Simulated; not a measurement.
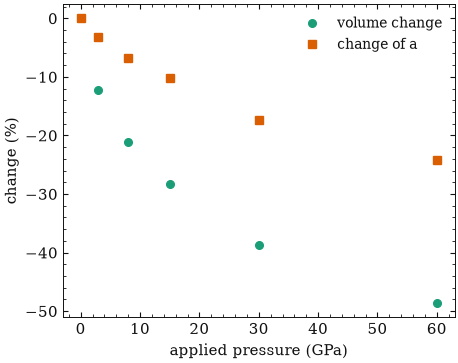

The figure shows the volume change and change of a against applied pressure for GeI₂, space group P-3m1 (No. 164).

The given structure:
```
Ge I
1.0
     4.19900    0.00000    0.00000
    -2.09950    3.63650    0.00000
     0.00000    0.00000    6.88680
Ge I
1 2
Direct
  0.00000 0.00000 0.00000
  0.33333 0.66667 0.25100
  0.66667 0.33333 0.74900
```

Computed with an electronic-structure code: volume, enthalpy and cell of a crystal along a series of hydrostatic pressures at zero temperature, keeping its symmetry; changes are against the given cell; the k mesh follows the cell and the gap; plane waves with PAW datasets, Γ-centred k mesh. Level: PBEsol, no spin polarisation.

wave cutoff 420 eV; occupations Gaussian; k mesh at zero pressure 9×9×4; smearing width at zero pressure 0.02 eV.

The change of b equals the change of a.

Question: Read off the course of the volume change.

Answer: It falls from 0.00 % at applied pressure 0 GPa to −48.65 % at 60 GPa.

Question: Read off the course of the change of a.

Answer: It falls from 0.00 % at applied pressure 0 GPa to −24.13 % at 60 GPa.

Keep in mind: a crossing between the sampled k points may be missed; far from the equilibrium volume; narrow smearing for a metal; odd k mesh can miss points on the zone edge.

Run times: 6 timed runs behind this (inputs of 3 atoms) took 23 to 76 s of wall time each (median 27 s), on 1 to 2 threads of Arm Neoverse V2 (where recorded). For example: PBEsol cell relaxation, 25 s on 2 threads. Some hosts were shared, and the program was a development build.
